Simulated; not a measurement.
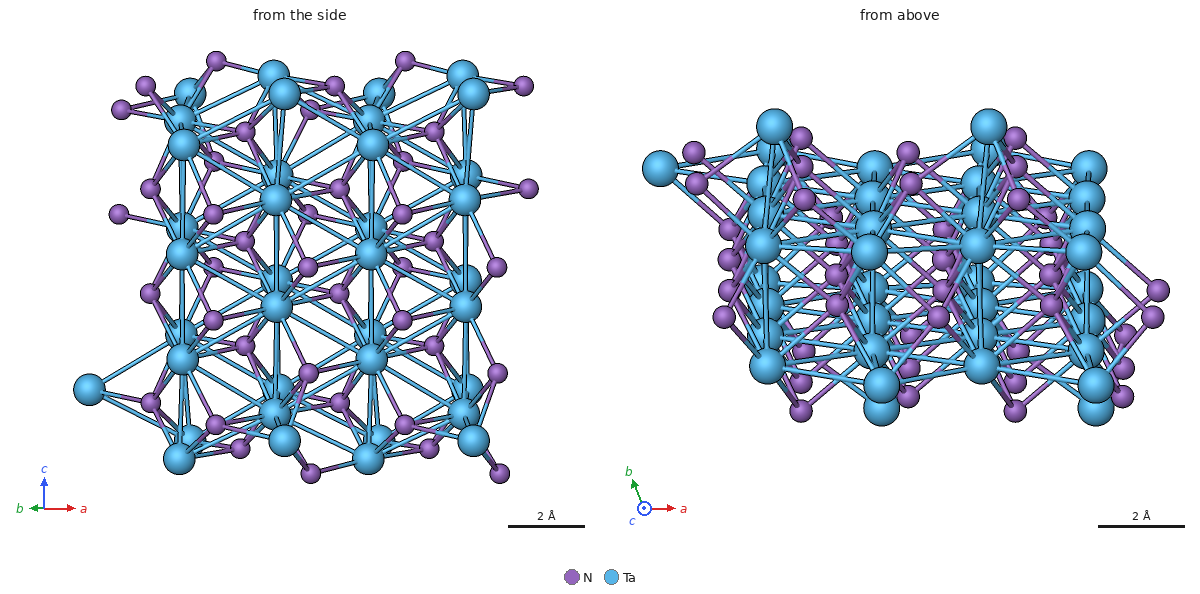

A ball-and-stick picture of a periodic slab, seen from the side and from above. The surface normal points up in side views; the vacuum is left out. 2×1 cells are drawn in the plane, with atoms at the edges repeated.

The cell holds 16 Ta, 17 N. The slab was cut from bulk TaN (P6_3/mmc).

### How far apart are the outermost atoms along the normal?

About 11 Å from the lowest to the highest atom.

### Which (hkl) is this?

(1 1 1).

The structure comes from a structure based on an entry of the Crystallography Open Database, from which, or from its relaxed cell, a slab was cut. The atoms were relaxed in a fixed cell with DFT PBEsol, scalar-relativistic, plane waves, PAW.

Cost: the PBEsol relaxation behind this (33 atoms in its input) took 8.7 min (wall time) on 4 threads of Intel Xeon 6975P-C (Granite Rapids), with a peak memory of 4.4 GiB. The host was shared with other jobs. The program was a development build.
